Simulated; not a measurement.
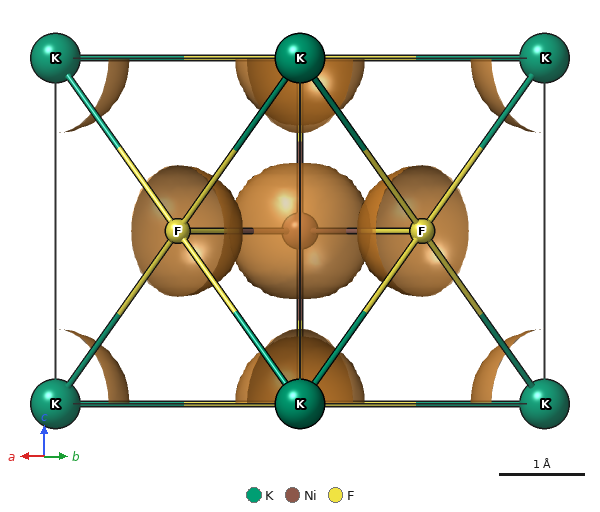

Figure. KNiF3. Isosurface of the valence electron density at 0.8 e/Å³ (orange), seen along [110]. Sticks mark near contacts.

Space group Pm-3m; spin-polarised.

Computed with an electronic-structure code, DFT PBE, scalar-relativistic, plane waves, PAW.

Core electrons are frozen (PAW), and the valence fields are smoothed inside the atomic spheres.

What does this surface tell about the bonding?

At this value the density breaks into separate islands; it holds about 80 % of the electrons treated as valence (semicore included). It bridges none of the near contacts. It is pinched off along the shortest Ni–F (2.04 Å) and K–F (2.88 Å) contacts. On the grid the lowest density along these lines, outside the cores, is 0.4 e/Å³ (Ni–F, 2.04 Å) and 0.07 e/Å³ (K–F, 2.88 Å).

Which magnetic arrangement did the calculation end in?

Parallel moments, as they must be, since the calculation's own cell holds one magnetic site; site moments Ni: +1.7 μB in one cell of 5 atoms, with smaller moments on F (up to +0.08 μB).

Cost: the PBE cell relaxation behind this (5 atoms in its input) took 1.8 min of wall time on one thread of AMD EPYC 7R43 (Zen 3). Launch command: `dft run input.yaml --threads 1 --pin off --max-ram 2560MiB --backend cpu --events-out ev --progress --plain --runs-dir out`. The host was shared, and the program was a development build.
